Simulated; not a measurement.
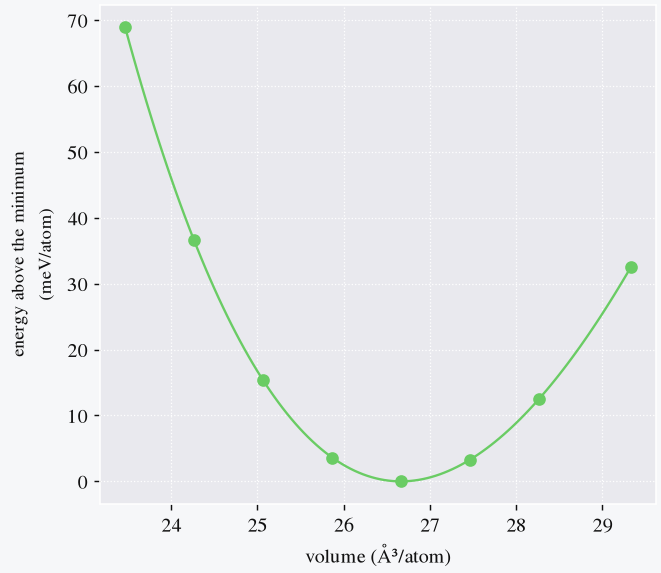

The picture above shows the energy above the minimum against volume for MgTe, space group Fm-3m (No. 225).

The given structure:
```
Mg Te
1.0
     0.00000    2.98762    2.98762
     2.98762    0.00000    2.98762
     2.98762    2.98762    0.00000
Mg Te
1 1
Direct
  0.00000 0.00000 0.00000
  0.50000 0.50000 0.50000
```

Computed with an electronic-structure code: third-order Birch-Murnaghan fit to density functional energies at scaled volumes of the given relaxed cell, shape and atoms relaxed at each volume (as far as symmetry leaves them free); energies count from the fitted minimum; plane waves with PAW datasets, Γ-centred k mesh. Level: PBE, no spin polarisation.

wave cutoff 420 eV; k mesh 10×10×10; occupations Gaussian; smearing width 0.02 eV.

From this curve and the settings, what does the calculation give for the pressure and gap on the k mesh at the same points?

The pressure falls from 7.72 GPa at volume 23.467 Å³/atom to −3.60 GPa at 29.334 Å³/atom, and changes sign near 26.7 Å³/atom. The gap on the k mesh stays open and runs from 0.516 eV at volume 23.467 Å³/atom to 0.384 eV at 29.334 Å³/atom.

```
volume (Å³/atom)  pressure (GPa)  gap on the k mesh (eV)
          23.467            7.72                   0.516
          24.267            5.31                   0.500
          25.067            3.25                   0.483
          25.867            1.49                   0.467
          26.667           -0.01                   0.449
          27.467           -1.29                   0.431
          28.267           -2.38                   0.411
          29.334           -3.60                   0.384
```

Caveats: a crossing between the sampled k points may be missed.

Wall-clock times with 2 atoms in the input, where recorded: PBE single point (7 runs), 1.1 to 1.5 s each; PBE cell relaxation, 6.9 s. They ran on one thread of Intel Xeon 6975P-C (Granite Rapids). Launch command: `dft run input.yaml --threads 1 --pin off --max-ram 2560MiB --backend cpu --events-out ev --progress --plain --runs-dir out`. Each time covers all that its run computed. The hosts were shared, so the times are rough. The program was a development build.
